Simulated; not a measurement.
## Electronic structure of Te4Mo3 in real space

Input file:

```
crystal:
  lattice:
    - [5.0895, 2.938424195, 3.8913333333]
    - [-5.0895, 2.938424195, 3.8913333333]
    - [0.0, -5.8768483901, 3.8913333333]
  atoms:
    - { symbol: Te, position: [0.29112, 0.29112, 0.29112] }
    - { symbol: Te, position: [0.70888, 0.70888, 0.70888] }
    - { symbol: Te, position: [0.87742, 0.61856, 0.24499] }
    - { symbol: Te, position: [0.24499, 0.87742, 0.61856] }
    - { symbol: Te, position: [0.61856, 0.24499, 0.87742] }
    - { symbol: Te, position: [0.12258, 0.38144, 0.75501] }
    - { symbol: Te, position: [0.75501, 0.12258, 0.38144] }
    - { symbol: Te, position: [0.38144, 0.75501, 0.12258] }
    - { symbol: Mo, position: [0.95521, 0.25991, 0.08152] }
    - { symbol: Mo, position: [0.08152, 0.95521, 0.25991] }
    - { symbol: Mo, position: [0.25991, 0.08152, 0.95521] }
    - { symbol: Mo, position: [0.04479, 0.74009, 0.91848] }
    - { symbol: Mo, position: [0.91848, 0.04479, 0.74009] }
    - { symbol: Mo, position: [0.74009, 0.91848, 0.04479] }
basis:
  ecutwfc: 500
kpoints:
  mp_grid: { grid: [6, 6, 6] }
hamiltonian:
  xc: r2scan
scf:
  occupations: { method: gaussian, width: 0.01 }
output:
  forces: true
  stress: true
  eigenvalues: true
  write_density: true
  write_potential: true
  elf: true
  volumetric_format: npy
relax:
  adjacent_minimum: "off"
  f_tol: 0.005
  max_steps: 80
  cell: { stress_tol: 0.05 }
```

Launched as:

```sh
dft run input.yaml --threads 8 --pin off --max-ram 22528MiB --backend cpu --events-out ev --progress --plain --runs-dir out
```

Below, planes, directions and counts refer to the conventional cell (a = 10.37 Å, b = 10.37 Å, c = 11.92 Å, α = 90.00°, β = 90.00°, γ = 120.00°).

The fields are those of the run's last geometry, not of the input's.

Space group R-3; computed without spin polarisation.

Theory: DFT r2SCAN, scalar-relativistic, plane waves, PAW.

The density is the valence pseudo-density of a PAW calculation; it isn't the true density close to the nuclei.

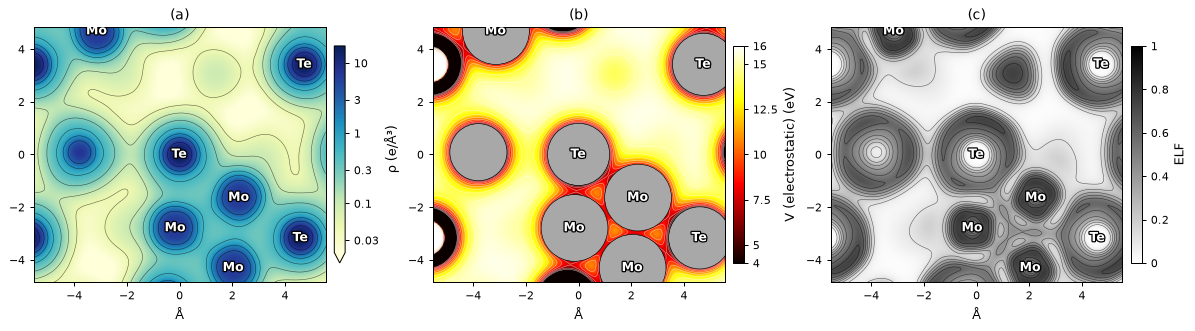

Figure 1. (a) valence electron density; (b) electrostatic potential energy of an electron; (c) electron localisation function on the (001) plane of the conventional cell. Grey discs cover the atomic cores in the potential map.

Q: Describe what can be read from this map.

A:
- Atoms in the plane: Te and Mo.
- Atoms just off the plane (Te, 0.5 Å away) can leave unmarked features too.
- Mo–Mo (2.67 Å): ρ at the midpoint is about 0.48 e/Å³; the ELF is about 0.45 at the midpoint.
- Te–Mo (2.80 Å): the density is about 0.37 e/Å³ at the midpoint; the ELF is about 0.45 at the midpoint.
- Between the atoms the lowest density in this plane is 0.02 e/Å³.
- The features right at Mo lie inside the PAW spheres, where the map follows smoothed inner orbitals and isn't to be read closely.
- Outside the cores the potential energy rises away from the atoms and is highest about 2.4 Å from the nearest atoms; its zero is arbitrary.

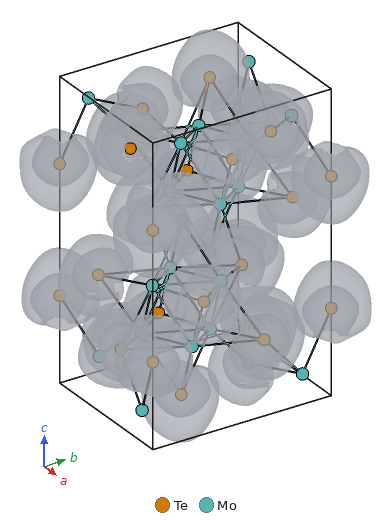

Figure 2. Isosurface of the electron localisation function at 0.55 (grey), seen slightly off an axis. Core shells and regions of very low density are left out. Sticks mark near contacts.

Q: Identify the bonds, lone pairs and shells in this picture.

A: At this value the surface marks out 24 regions wrapped around Te (the valence shell of each), counted in one cell of 42 atoms. Any copies at cell faces, edges or corners count once. Along the contacts the grid gives the following. Te–Mo (2.74 Å): the ELF is about 0.45 at the midpoint.

The r2SCAN cell relaxation behind this (14 atoms in its input) needed 5.7 min on 8 threads of Arm Neoverse V1, with a peak memory of 4.2 GiB. The host was shared, and the program was a development build.
